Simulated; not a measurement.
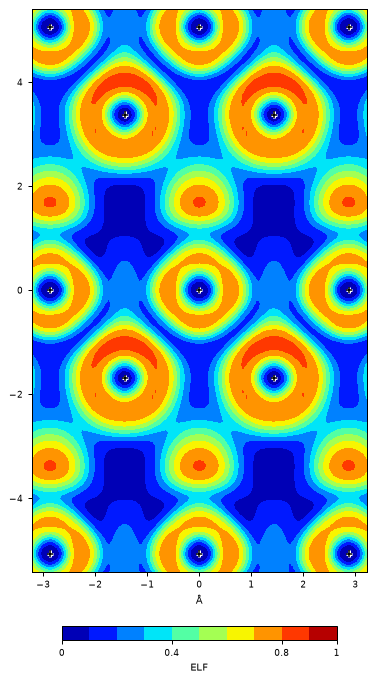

The ELF on a plane through atoms (crosses mark nuclei in the plane).

Level of theory: DFT, PBEsol, PAW with the program's default frozen-core files, scalar-relativistic; relaxation of cell and atoms.

Candidates:
A. TaN, a = 2.92 Å, b = 2.92 Å, c = 2.87 Å, α = 90.00°, β = 90.00°, γ = 120.00°. Space group P-6m2.
B. MgTl, a = 3.62 Å, b = 3.62 Å, c = 3.62 Å, α = 90.00°, β = 90.00°, γ = 90.00°. Space group Pm-3m; computed without spin polarisation.
C. AlRu, a = 2.98 Å, b = 2.98 Å, c = 2.98 Å, α = 90.00°, β = 90.00°, γ = 90.00°. Space group Pm-3m; computed without spin polarisation.

Q: Which system is this?

A: Candidate A: TaN on the (110) plane of the conventional cell, which holds Ta and N. Ta–N (2.22 Å): the ELF peaks at about 0.80 in the valence shell of N, 0.7 Å from its nucleus, and is about 0.20 at the midpoint (no shared electron pair shows on this line). Ta–Ta (2.87 Å): the ELF is about 0.25 at the midpoint (no localised pair shows between them).

Timing: 3 timed runs behind this (PBEsol relaxation; inputs of 2 atoms) needed 12 to 14 s of wall time each, on one thread of Arm Neoverse V1 or Intel Xeon 6975P-C (Granite Rapids). The hosts were shared, so the times are rough. The program was a development build.
